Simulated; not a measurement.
**Band-structure calculation of ZrPbO₃ (part 2 of 2)**

Continued. System: ZrPbO₃ (Pbam, 40 atoms in the cell). Method: DFT r2SCAN, scalar-relativistic, plane waves, PAW, no spin polarisation; cutoff 500 eV, 4×2×4 k-mesh, Gaussian smearing of 0.02 eV. The structure derives from an entry of the Crystallography Open Database.

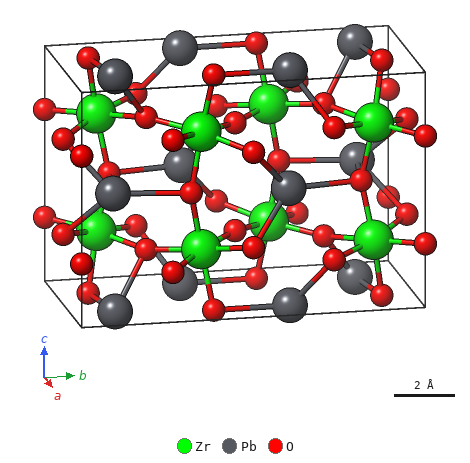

Figure 1. The structure as given in the input (ball-and-stick view of the cell of the calculation, seen slightly off an axis). An atom can appear more than once, as a periodic image.

Output, continued:
```
  k-point 0: bands = ["-39.3251", "-39.3215", "-39.3210", "-39.3204", "-39.3174", "-39.3169", "-39.3163", "-39.3128", "-17.0602", "-17.0505", ... 66 levels left out ..., "-6.0645", "-6.0620", "-6.0419", "-6.0262", "-5.9987", "-5.9879", "-5.9823", "-5.9571", "-5.9017", "-5.9013", "-5.9003", "-5.8582", "-5.8460", "-5.8419", "-5.8105", "-5.8019", "-5.7878", "-5.7317", "-5.6985", "-5.6391", "2.2424", "2.5716", "2.6330", "2.7876", "2.8514", "2.9188", "3.2192", "3.7965", "4.7983",
      "4.9747", "5.1543", "5.3527", "5.4306", "5.4317", "5.4673", "5.4738", "5.5243", "5.5592", "5.7683", "5.7818", "6.1044", "6.1058", "6.1565", "6.3142", "6.4366", "6.4406", "6.5372", "6.6603", "6.6652", "6.7032", "6.7396", "6.7490", "6.7708", "6.7746", "6.8453", "6.8765", "6.9463", "7.0418", "7.1899", "7.1964", "7.2311", "7.2724", "7.2821", "7.2887", "7.4440", "7.4978", "7.5625", "7.5859", "7.7505",
      "7.7712", "7.8527", "8.0287", "8.2045", "8.2602", "8.3052", "8.3112", "8.3636", "8.4302", "8.4635", "8.5292", "8.5562", "8.5966", "8.6111", "8.6137", "8.6277", "8.6405", "8.7150", "8.7404", "8.7898", "8.8269", "8.8427", "8.8897", "8.9543", "9.1056", "9.1548", "9.1574", "9.2073", "9.2198", "9.4432", "9.8572", "13.0619", "13.6676", "13.7346", "13.8291", "14.0885", "14.3398", "14.3813", "14.5578", "14.5620",
      "14.6829", "14.7419", "14.7823", "14.7887", "14.7979", "14.8724", "14.9223", "14.9960", "15.0053", "15.0517", "15.1581", "15.3226", "15.5285", "15.5686", "15.6464", "15.6516", "15.6538", "15.6688", "15.7284", "15.7643", "15.8279", "16.1568", "16.3053", "16.3249", "16.3609", "16.3801", "16.5032", "16.6056", "16.6269", "16.6386", "16.6641", "16.8137", "16.8444", "17.0176", "17.0895", "17.0916", "17.1267", "17.3742", "17.5349", "17.5461",
      "17.5614", "17.7604", "18.2749", "18.3421", "18.3724", "18.8984", "19.2164", "19.2842", "19.5140", "19.7108", "19.9209", "20.1318", "20.2059", "20.4219", "20.8439", "20.8558", "20.9908", "21.1172", "21.2183", "21.3591", "21.5580", "21.6236", "21.8337", "22.0574", "22.0930", "22.3320", "22.4772", "22.5601", "22.9325", "23.0435", "23.1135", "23.1724", "23.2381", "23.3588", "23.4572", "23.5028", "23.6897", "23.8518", "24.0349", "24.1869",
      "24.4071", "24.4116", "24.4821", "24.5744", "24.6102", "24.7071", "24.8759", "24.9711", "25.0608", "25.4140", "25.4626"]
  k-point 1: bands = ["-39.3244", "-39.3211", "-39.3208", "-39.3203", "-39.3176", "-39.3170", "-39.3168", "-39.3135", "-17.0286", "-17.0226", ... 66 levels left out ..., "-6.0701", "-6.0622", "-6.0391", "-6.0325", "-6.0122", "-5.9967", "-5.9883", "-5.9539", "-5.9118", "-5.9027", "-5.8653", "-5.8584", "-5.8451", "-5.8326", "-5.8294", "-5.7966", "-5.7965", "-5.7398", "-5.7242", "-5.6741", "2.3388", "2.6270", "2.6589", "2.7881", "2.8779", "2.9513", "2.9970", "3.6120", "4.9685",
      "5.1734", "5.1836", "5.3976", "5.4570", "5.4728", "5.5783", "5.6307", "5.7038", "5.7141", "5.9371", "5.9837", "5.9878", "6.1419", "6.1901", "6.2021", "6.2126", "6.3092", "6.4054", "6.4441", "6.4806", "6.5813", "6.6127", "6.6504", "6.7950", "6.8003", "6.8296", "6.8826", "6.9067", "6.9563", "6.9586", "6.9752", "7.2296", "7.2967", "7.4732", "7.5074", "7.5639", "7.5682", "7.7370", "7.8164", "7.9928",
      "8.0248", "8.0300", "8.1155", "8.1353", "8.1885", "8.2013", "8.2952", "8.3582", "8.4132", "8.4433", "8.4509", "8.5174", "8.5840", "8.5930", "8.6284", "8.6321", "8.6415", "8.6450", "8.7106", "8.7126", "8.7794", "8.8044", "8.8602", "8.9042", "9.0133", "9.1193", "9.1325", "9.1665", "9.2329", "9.3723", "9.5761", "13.5199", "13.7329", "13.8425", "13.8990", "14.0095", "14.0404", "14.1266", "14.1337", "14.2980",
      "14.7648", "14.7918", "14.8076", "14.8240", "14.8889", "14.8899", "14.9501", "15.1418", "15.1768", "15.2263", "15.2765", "15.4513", "15.4549", "15.5178", "15.5844", "15.7023", "15.7352", "15.7414", "15.7755", "15.7859", "15.9722", "15.9925", "16.0675", "16.3155", "16.3383", "16.3559", "16.4270", "16.4541", "16.4935", "16.5463", "16.5750", "16.6006", "16.6097", "16.6296", "16.9471", "17.0295", "17.0749", "17.3300", "17.4829", "17.5005",
      "17.5366", "18.1050", "18.6631", "18.6851", "18.7713", "18.9674", "19.2434", "19.2950", "19.5892", "19.6889", "19.9879", "20.0405", "20.3528", "20.3838", "20.5984", "21.2919", "21.3283", "21.3605", "21.3723", "21.6648", "21.7265", "21.8295", "21.8568", "22.1843", "22.2071", "22.2701", "22.6685", "22.7849", "22.7935", "22.9850", "23.0473", "23.2014", "23.2078", "23.3095", "23.6009", "23.6326", "23.6567", "23.7161", "24.1047", "24.1167",
      "24.2199", "24.3744", "24.4071", "24.4872", "24.6546", "24.7826", "24.8505", "25.1559", "25.1724", "25.2571", "25.2804"]
  k-point 2: bands = ["-39.3228", "-39.3227", "-39.3193", "-39.3191", "-39.3187", "-39.3186", "-39.3152", "-39.3151", "-17.0243", "-17.0242", ... 66 levels left out ..., "-6.0624", "-6.0533", "-6.0445", "-6.0313", "-6.0281", "-6.0205", "-5.9881", "-5.9431", "-5.9257", "-5.9035", "-5.8557", "-5.8518", "-5.8444", "-5.8178", "-5.8066", "-5.8028", "-5.7739", "-5.7634", "-5.7547", "-5.7369", "2.5768", "2.6566", "2.6894", "2.7500", "2.7703", "2.7850", "3.1967", "3.2882", "5.3504",
      "5.3695", "5.4204", "5.4322", "5.4524", "5.4623", "5.4706", "5.4987", "5.8164", "5.8305", "5.8389", "5.9221", "6.0558", "6.0732", "6.0882", "6.3210", "6.3343", "6.3429", "6.4190", "6.4639", "6.5133", "6.5282", "6.6243", "6.6520", "6.8171", "6.8628", "6.8700", "6.9311", "6.9380", "6.9456", "6.9648", "7.0386", "7.0616", "7.1146", "7.1524", "7.2689", "7.4203", "7.4490", "7.8099", "7.9394", "7.9433",
      "8.1273", "8.1275", "8.2131", "8.2335", "8.2934", "8.3207", "8.3521", "8.3767", "8.3893", "8.4897", "8.5280", "8.5340", "8.5523", "8.6114", "8.6159", "8.6262", "8.6364", "8.6583", "8.6609", "8.7020", "8.7252", "8.7328", "8.8758", "8.9352", "8.9786", "8.9788", "9.0312", "9.1424", "9.1773", "9.2837", "9.3131", "13.7123", "13.7413", "13.8461", "13.8793", "13.9063", "13.9490", "14.2962", "14.4061", "14.4797",
      "14.5027", "14.6474", "14.7242", "14.8531", "14.9161", "15.0347", "15.1412", "15.1430", "15.1620", "15.1794", "15.1842", "15.2195", "15.4319", "15.4603", "15.5931", "15.6676", "15.6796", "15.6932", "15.8324", "15.8909", "15.8957", "16.0576", "16.1403", "16.1957", "16.2507", "16.3217", "16.3224", "16.3225", "16.3722", "16.4146", "16.4584", "16.4853", "16.4924", "16.5185", "16.8202", "16.9622", "17.0981", "17.2217", "17.4225", "17.5006",
      "17.5142", "18.7147", "18.7418", "19.2347", "19.3025", "19.3653", "19.4500", "19.4658", "19.4942", "19.5358", "19.5514", "19.7999", "19.8161", "20.9613", "20.9649", "21.0621", "21.1376", "21.3413", "21.3512", "21.5307", "21.5579", "22.4321", "22.4745", "22.6913", "22.7773", "22.7893", "22.7964", "22.9989", "23.0863", "23.0873", "23.1650", "23.1929", "23.2043", "23.4394", "23.5705", "23.6581", "23.6809", "23.7570", "23.7660", "23.8071",
      "23.8881", "24.2368", "24.2803", "24.3049", "24.3175", "24.6323", "24.8722", "24.9493", "25.0130", "25.1751", "25.2200"]
  k-point 17: bands = ["-39.3195", "-39.3195", "-39.3194", "-39.3194", "-39.3184", "-39.3184", "-39.3183", "-39.3183", "-16.9998", "-16.9998", ... 66 levels left out ..., "-6.0608", "-6.0608", "-6.0560", "-6.0560", "-6.0092", "-6.0092", "-5.9521", "-5.9521", "-5.9306", "-5.9306", "-5.9139", "-5.9139", "-5.8490", "-5.8490", "-5.8312", "-5.8312", "-5.8215", "-5.8215", "-5.7636", "-5.7636", "2.5583", "2.5583", "2.5866", "2.5866", "2.7351", "2.7351", "2.7404", "2.7404", "5.7322",
      "5.7322", "5.7414", "5.7414", "5.7519", "5.7519", "5.7631", "5.7631", "6.0428", "6.0428", "6.0685", "6.0685", "6.1791", "6.1791", "6.2037", "6.2037", "6.3600", "6.3600", "6.3944", "6.3944", "6.5876", "6.5876", "6.6707", "6.6707", "6.9639", "6.9639", "6.9761", "6.9761", "6.9874", "6.9874", "7.0044", "7.0044", "7.5188", "7.5188", "7.5217", "7.5217", "7.5263", "7.5263", "7.6651", "7.6651", "7.8588",
      "7.8588", "7.9841", "7.9841", "8.0156", "8.0156", "8.0220", "8.0220", "8.1193", "8.1193", "8.2180", "8.2180", "8.4416", "8.4416", "8.4533", "8.4533", "8.5072", "8.5072", "8.5362", "8.5362", "8.5621", "8.5621", "8.6222", "8.6222", "9.3254", "9.3254", "9.3341", "9.3341", "9.3812", "9.3812", "9.3815", "9.3815", "13.7690", "13.7690", "13.8998", "13.8998", "14.0082", "14.0082", "14.0443", "14.0443", "14.6258",
      "14.6258", "14.6365", "14.6365", "14.6935", "14.6935", "14.7340", "14.7340", "15.1804", "15.1804", "15.2322", "15.2322", "15.2890", "15.2890", "15.3232", "15.3232", "15.4016", "15.4016", "15.5733", "15.5733", "15.6469", "15.6469", "15.7154", "15.7154", "15.8971", "15.8971", "16.0686", "16.0686", "16.1928", "16.1928", "16.2771", "16.2771", "16.5788", "16.5788", "16.6627", "16.6627", "16.9566", "16.9566", "17.0172", "17.0172", "18.3323",
      "18.3323", "18.4074", "18.4074", "18.5860", "18.5860", "18.7073", "18.7073", "20.0870", "20.0870", "20.2199", "20.2199", "20.2415", "20.2415", "20.2620", "20.2620", "22.0506", "22.0506", "22.2114", "22.2114", "22.5203", "22.5203", "22.8420", "22.8420", "22.9465", "22.9465", "22.9563", "22.9563", "22.9851", "22.9851", "23.0826", "23.0826", "23.4565", "23.4565", "23.4758", "23.4758", "23.5497", "23.5497", "23.9026", "23.9026", "24.3571",
      "24.3571", "24.3914", "24.3914", "24.4614", "24.4614", "24.6946", "24.6946", "25.2698", "25.2698", "25.3050", "25.3050"]
--- Löwdin populations: 40 sites ---
  site symbol       q [e]
     0     Zr     10.5255
     1     Zr     10.5255
     2     Zr     10.5255
     3     Zr     10.5255
     4     Zr     10.5255
     5     Zr     10.5255
     6     Zr     10.5255
     7     Zr     10.5255
     8     Pb     12.9930
     9     Pb     12.9930
    10     Pb     12.9930
    11     Pb     12.9930
    12     Pb     12.9833
    13     Pb     12.9833
    14     Pb     12.9833
    15     Pb     12.9833
    16      O      6.7664
    17      O      6.7664
    18      O      6.7664
    19      O      6.7664
    20      O      6.7590
    21      O      6.7590
    22      O      6.7590
    23      O      6.7590
    24      O      6.7720
    25      O      6.7720
    26      O      6.7720
    27      O      6.7720
    28      O      6.7720
    29      O      6.7720
    30      O      6.7720
    31      O      6.7720
    32      O      6.7864
    33      O      6.7864
    34      O      6.7864
    35      O      6.7864
    36      O      6.7415
    37      O      6.7415
    38      O      6.7415
    39      O      6.7415
  spilling = 0.004266 (of n_electrons = 352.000000)
```

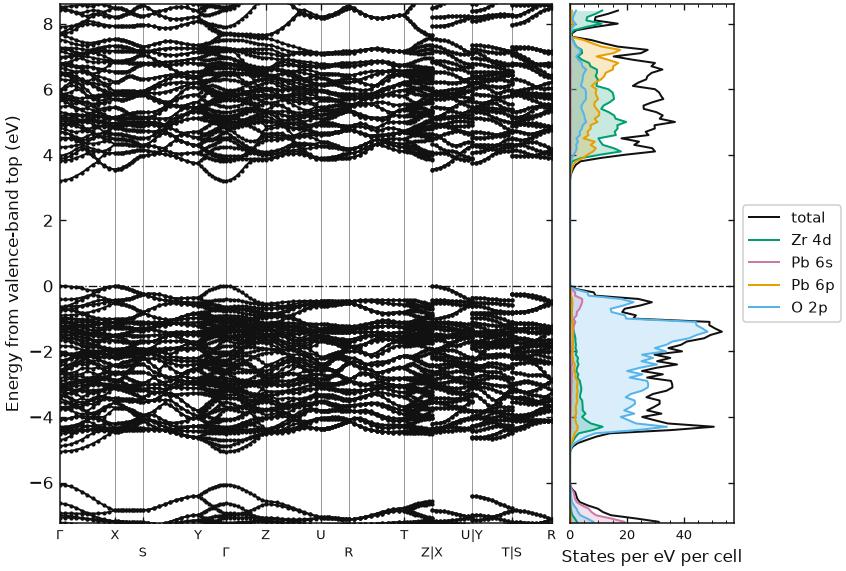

Figure 2. Band structure along Γ–X–S–Y–Γ–Z–U–R–T–Z|X–U|Y–T|S–R and density of states (projected on Löwdin-orthogonalised atomic shells), with energies from the valence-band top. There is a gap of 3.20 eV on this path, direct, at Γ.

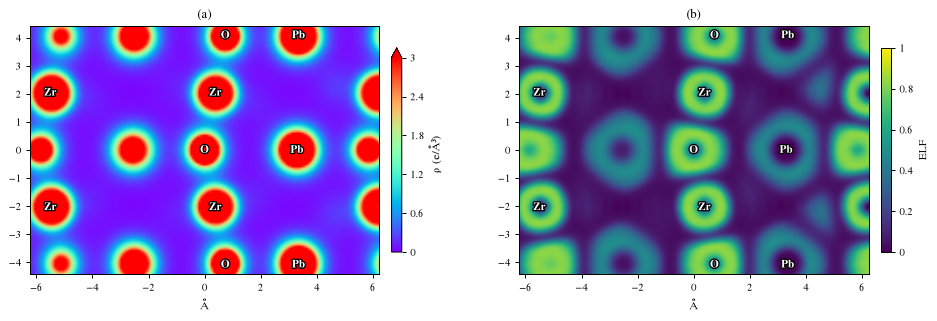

Figure 3. (a) valence charge density (pseudo); (b) electron localisation function on the (100) plane of the conventional cell. Zr–O (2.11 Å): ρ at the midpoint is about 0.65 e/Å³; the ELF peaks at about 0.85 in the valence shell of O, 0.6 Å from its nucleus, and drops to about 0.20 between the two atoms. Pb–O (2.62 Å): ρ is about 0.25 e/Å³ halfway; the ELF is about 0.15 at the midpoint (a largely ionic contact). Away from the nuclei the density in this plane falls to 0.03 e/Å³ at its lowest. The strong features right at Zr lie inside the PAW spheres (semicore, d or f shells) and say nothing about bonding. The fields are those of the smooth PAW valence density.

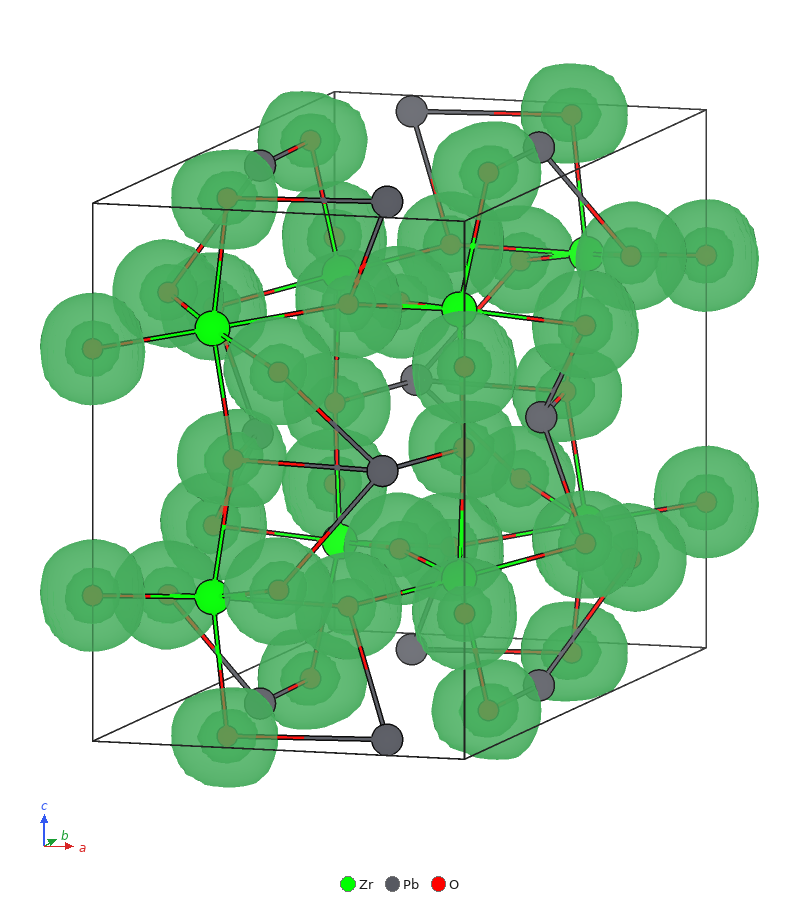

Figure 4. Isosurface of the electron localisation function at 0.75 (green), seen slightly off an axis. Core shells and regions of very low density are left out. Sticks mark near contacts. The outline is the cell set on symmetry axes. Values along some short contacts: Zr–O (2.04 Å): the ELF peaks at about 0.85 in the valence shell of O, 0.6 Å from its nucleus, and drops to about 0.20 between the two atoms. Pb–O (2.43 Å): the ELF is about 0.15 at the midpoint (ionic bonding with no shared pair).

Time and hardware: the r2SCAN single point behind this (40 atoms in its input) took 7.5 min of wall time on 8 threads of Intel Xeon at 2.5 GHz (Skylake/Cascade Lake), with a peak memory of 17 GiB. Launch command: `dft run input.yaml --threads 8 --pin off --max-ram 22528MiB --backend cpu --events-out ev --progress --plain --runs-dir out`. The host was shared with other jobs. The program was a development build.
